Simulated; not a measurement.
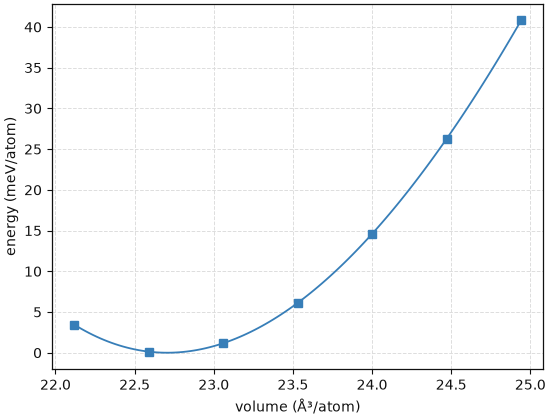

The plot gives the computed energy against volume for BaC₂, space group I4/mmm (No. 139).

The given structure:
```
CELL_PARAMETERS angstrom
-2.20352 2.20352 3.63449
2.20352 -2.20352 3.63449
2.20352 2.20352 -3.63449
ATOMIC_POSITIONS crystal
Ba 0.00000 0.00000 0.00000
C 0.41299 0.41299 0.00000
C 0.58701 0.58701 0.00000
```

How it was computed, with an electronic-structure code: plane-wave DFT, no spin polarisation; energies at scaled volumes of the given cell, shape and fractions fixed, counted from the fit's minimum, third-order Birch-Murnaghan fit. Level: PBEsol.

- k mesh: 9×9×9
- occupations: Fermi–Dirac
- smearing width: 0.05 eV
- potentials: built-in PAW
- wave cutoff: 420 eV
- density cutoff: 1680 eV

This calculation gives: equilibrium volume 22.71 Å³/atom and bulk modulus 69.6 GPa.

Now Ba is replaced by La on all its sites, which gives LaC₂ in the same structure. Predict the effect.

The equilibrium volume falls from 22.71 to 16.80 Å³/atom (−26 %) and the bulk modulus rises from 69.6 to 126.9 GPa (+82 %).

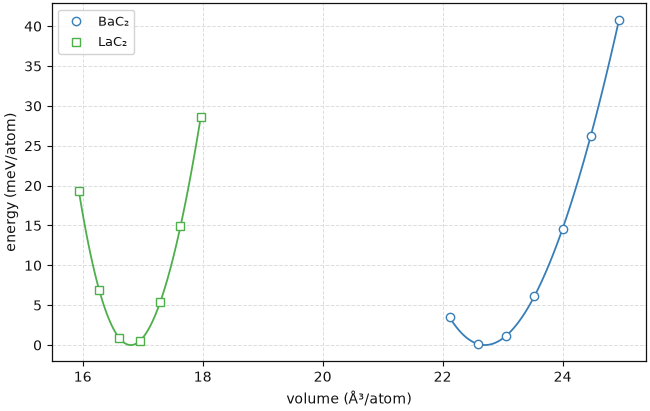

The two results together.

For both, limits of the calculation: the atomic fractions, and in a volume scan the shape, are frozen while scaling, which makes layered, chain and framework solids too stiff.

V0 and the bulk modulus come from third-order Birch–Murnaghan fits.

Of two timed runs behind this (PBEsol equation of state; inputs of 3 atoms), the shorter took 16 s of wall time and the longer 38 s, on 1 to 2 threads of Arm Neoverse V2 or Intel Xeon at 2.3 GHz. The hosts were shared, and the program was a development build.
